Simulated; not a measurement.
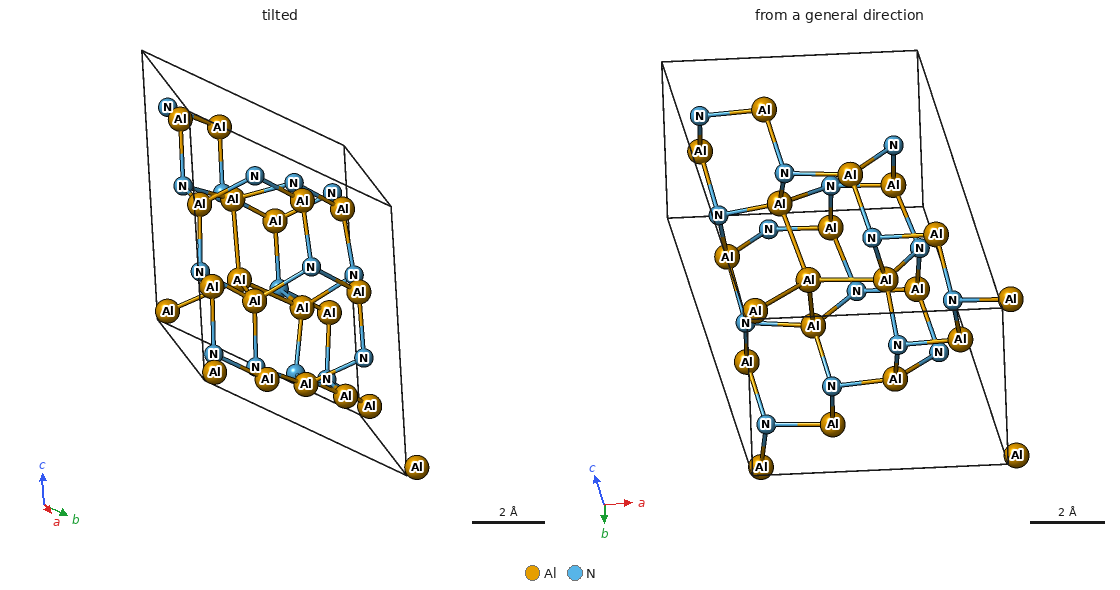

A ball-and-stick rendering, viewed slightly off an axis and from a general direction. One supercell is framed, with atoms on its boundary repeated. The host is AlN, in a cell of 32 sites, and the cell is neutral.

**What imperfection does the supercell contain?**

Aluminium on a nitrogen site (an antisite). It is bonded to four Al in a tetrahedral arrangement at about 2.3 Å.

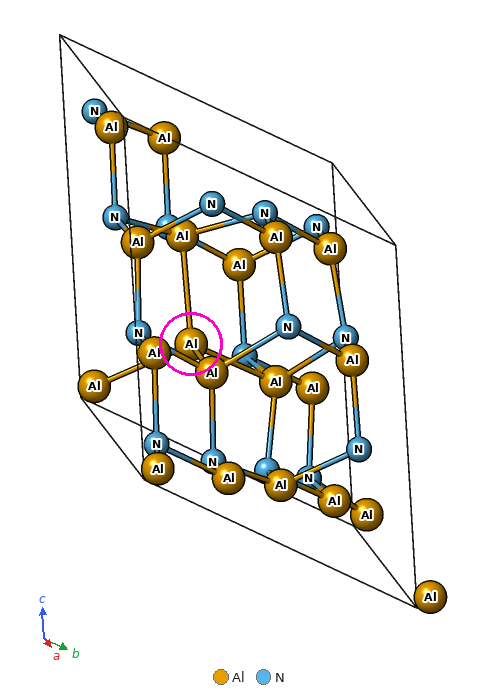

The same cell with a ring at the defect's site.

The atoms were relaxed in the host's cell with the program, DFT PBE, scalar-relativistic, plane waves, PAW.

Time and hardware: the PBE relaxation behind this (32 atoms in its input) took 77 s (wall time) on 4 threads of Arm Neoverse V1, with a peak memory of 0.89 GiB. The machine was shared, so the time is rough. The program was a development build.
